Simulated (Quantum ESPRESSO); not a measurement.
## RuP2: 7 runs along one coordinate

System: RuP2 (6 atoms in the cell).
Method: Kohn-Sham DFT of a periodic cell, LDA, GBRV 1.5 LDA, no spin polarisation (Quantum ESPRESSO 7.5).

The 7 runs differ only in the geometry, by an even scaling of the cell at fixed fractional positions. The structure derives from an entry of the Crystallography Open Database.

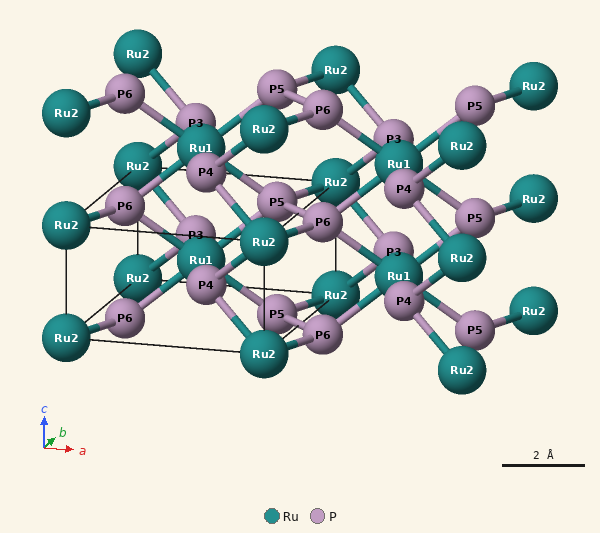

Figure 1. The structure of run 4 (ball-and-stick view of the cell of the calculation, repeated 2 × 1 × 2, seen slightly off an axis; atoms are numbered from 1 in the order of the input). An atom can appear more than once, as a periodic image.

### Input of run 4
```
&CONTROL
  calculation = 'scf'
  prefix = 'pwscf'
  outdir = './tmp'
  pseudo_dir = './pseudo'
  tstress = .true.
  disk_io = 'nowf'
/
&SYSTEM
  ibrav = 0
  nat = 6
  ntyp = 2
  ecutwfc = 45
  ecutrho = 360
  nbnd = 36
  occupations = 'smearing'
  smearing = 'fd'
  degauss = 0.00367493
/
&ELECTRONS
  conv_thr = 1.2d-09
  electron_maxstep = 120
  mixing_beta = 0.5
/
ATOMIC_SPECIES
Ru   101.0700 ru_lda_v1.2.uspp.F.UPF
P     30.9738 p_lda_v1.5.uspp.F.UPF
CELL_PARAMETERS angstrom
   5.1169000000    0.0000000000    0.0000000000
   0.0000000000    5.8915000000    0.0000000000
   0.0000000000    0.0000000000    2.8709000000
ATOMIC_POSITIONS crystal
Ru     0.5000000000    0.5000000000    0.5000000000
Ru     0.0000000000    0.0000000000    0.0000000000
P      0.3383000000    0.8727000000    0.5000000000
P      0.6617000000    0.1273000000    0.5000000000
P      0.8383000000    0.6273000000    0.0000000000
P      0.1617000000    0.3727000000    0.0000000000
K_POINTS automatic
5 5 9 0 0 0
```

Command:
```bash
OMP_NUM_THREADS=1 mpirun -n 2 pw.x -nk 2 -in pw.in > pw.out
```

Run 6 differs from it as follows:
```diff
-   5.1169000000    0.0000000000    0.0000000000
-   0.0000000000    5.8915000000    0.0000000000
-   0.0000000000    0.0000000000    2.8709000000
+   5.1842353534    0.0000000000    0.0000000000
+   0.0000000000    5.9690286276    0.0000000000
+   0.0000000000    0.0000000000    2.9086793324
```

### Results, with one run withheld

| run | volume per atom (Å³) | free energy per atom, from the lowest run given (meV) | pressure (GPa) | gap on the mesh (eV) |
| --- | --- | --- | --- | --- |
| 1 | 13.559 | 14.14 | 9.06 | 0.63 |
| 2 | 13.847 | 2.57 | 3.77 | 0.63 |
| 3 | 14.136 | 0.00 | −0.95 | 0.64 |
| 4 | 14.424 | 5.49 | −5.17 | 0.64 |
| 5 | 14.713 | 18.15 | −8.92 | 0.63 |
| 6 | 15.001 | ? | ? | ? |
| 7 | 15.290 | 61.94 | −15.25 | 0.60 |

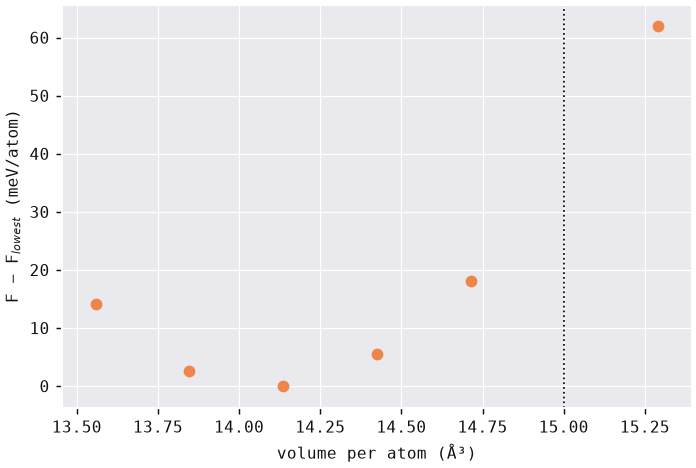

Figure 2. Free energy per atom of the runs given; the dotted line marks run 6.

Estimate the energy of run 6 from the others.

A cubic polynomial in V^(−2/3) (the Birch–Murnaghan form), fitted to the 6 runs given, misses them by at most 0.01 meV per atom. With x = V^(−2/3) − 0.16966 Å⁻², it reads F = 2.4065 − 2761.7 x + 7.4107e+05 x² + 1.386e+06 x³ (meV per atom). At run 6 it gives 37.16 meV per atom, and the run itself gives 37.20. The slope of the fit gives a pressure −dF/dV of −12.21 GPa there, and the run prints −12.27 GPa. The two needn't agree exactly: the fit is approximate, and the printed stress carries an error of its own. The fit has its minimum at 14.078 Å³ per atom, where V d²F/dV² gives 223 GPa. Cell shape and fractional positions are held, so this is the stiffness under even scaling; the relaxed bulk modulus wasn't computed. The gap on the mesh lies between 0.60 eV (run 7) and 0.64 eV (run 4); run 6 has 0.61 eV. These are gaps of this functional on this mesh, which can miss the band edges; they aren't the measured gap.

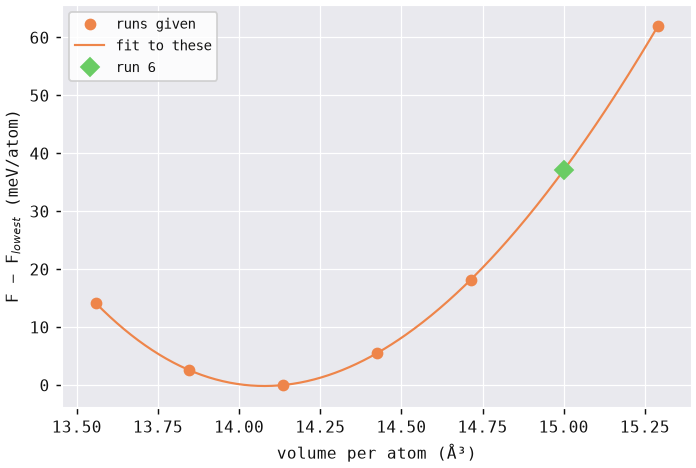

Figure 3. The fit and the withheld run.

### Some lines of the output (run 6)
```
[...]
     total energy              =    -450.14463301 Ry
     total energy              =    -450.43706217 Ry
     total energy              =    -451.41499980 Ry
     total energy              =    -451.42187476 Ry
     total energy              =    -451.42260746 Ry
     total energy              =    -451.42271329 Ry
     total energy              =    -451.42274583 Ry
     total energy              =    -451.42274769 Ry
     total energy              =    -451.42274833 Ry
     the Fermi energy is    13.1491 ev
!    total energy              =    -451.42274834 Ry
     The total energy is F=E-TS. E is the sum of the following terms:
     Computing stress (Cartesian axis) and pressure
          total   stress  (Ry/bohr**3)                   (kbar)     P=     -122.72
```

Notes on the run: negative rho.

Cost: 7 timed runs behind this (LDA single point; inputs of 6 atoms) needed 62 to 70 s of wall time each (median 65 s), on 2 MPI ranks of Arm Neoverse V1. The hosts were shared, so the times are rough.
